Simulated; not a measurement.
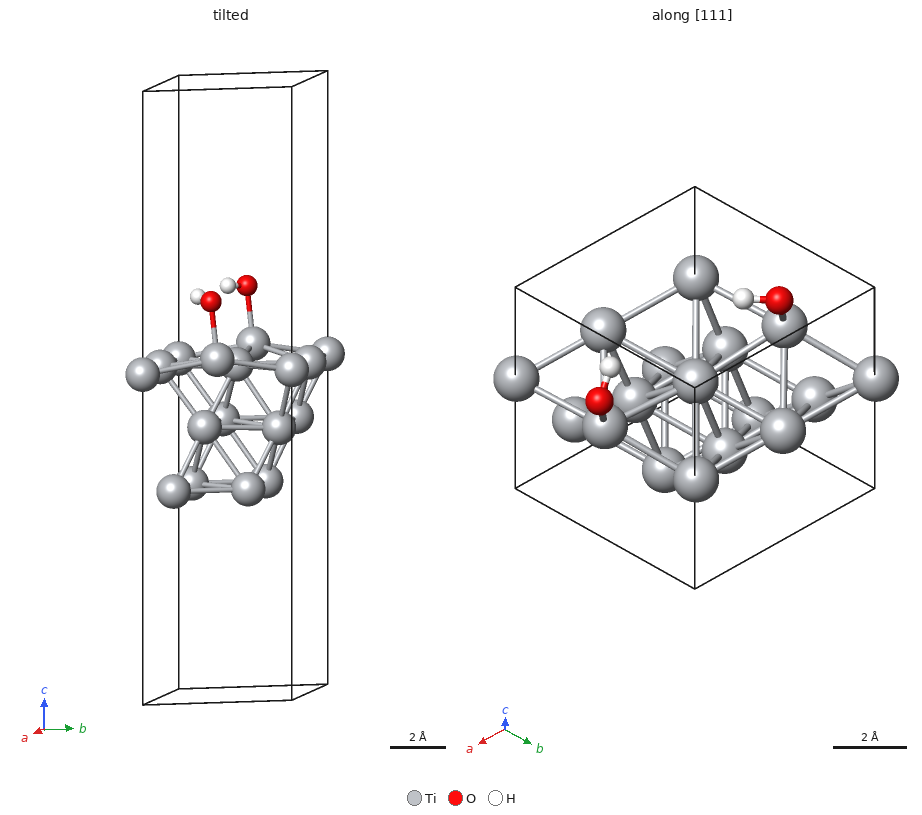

This ball-and-stick model is shown slightly off an axis and along [111]. The simulation cell is drawn as a box. Cell: a = 5.710 Å, b = 5.710 Å, c = 22.662 Å, α = 90.00°, β = 90.00°, γ = 120.00°.

Notes on the structure:

- The stoichiometry is Ti₁₂H₂O.
- In the cell are 12 Ti, 2 H, 1 O, which makes 1 formula unit.

It derives from a structure based on an entry of the Crystallography Open Database, from which, or from its relaxed cell, a slab was cut and an adsorbate added. Earlier steps of the study may have refined or changed the cell and positions. A calculation with the program used it as input.

Cost: the PBE+D3(BJ) single point behind this (15 atoms in its input) took 19 s (wall time) on 4 threads of Arm Neoverse V1, with a peak memory of 1.5 GiB. The host was shared, so the time is rough. The program was a development build.
